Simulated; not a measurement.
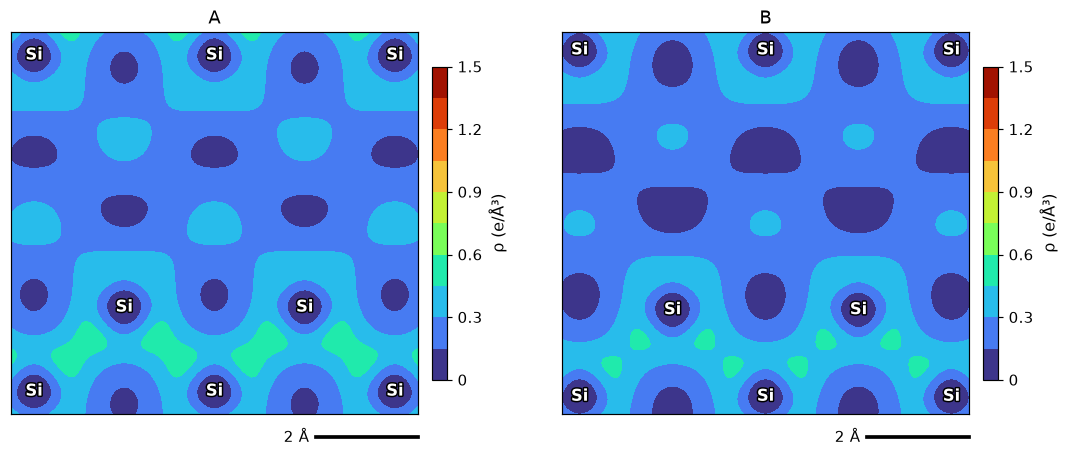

Si. The valence charge density (pseudo) of two cells that differ in size, on the (110) plane of each (indices in the axes of the calculation cell), at one length scale and on one colour scale: B has 15.4 Å³ an atom and A 14.1.

Space group I4₁/amd; a cell that goes back to a database of computed crystals (as listed there, or changed since), not necessarily the ambient phase.

Method: DFT r2SCAN, scalar-relativistic, plane waves, PAW.

Core electrons are frozen (PAW), and the valence fields are smoothed inside the atomic spheres.

**What does the compression do to the bonding and the properties?**

From the larger cell to the smaller, the shortest Si–Si contact goes from 2.50 to 2.42 Å, and the density at its midpoint from 0.44 to 0.49 e/Å³; the pressure goes from −1.2 to 11 GPa.

Timing: of two timed runs behind this (r2SCAN single point; inputs of 2 atoms), the shorter took 44 s of wall time and the longer 59 s, on one thread of Intel Xeon at 2.5 GHz (Skylake/Cascade Lake). The hosts were shared with other jobs. The program was a development build.
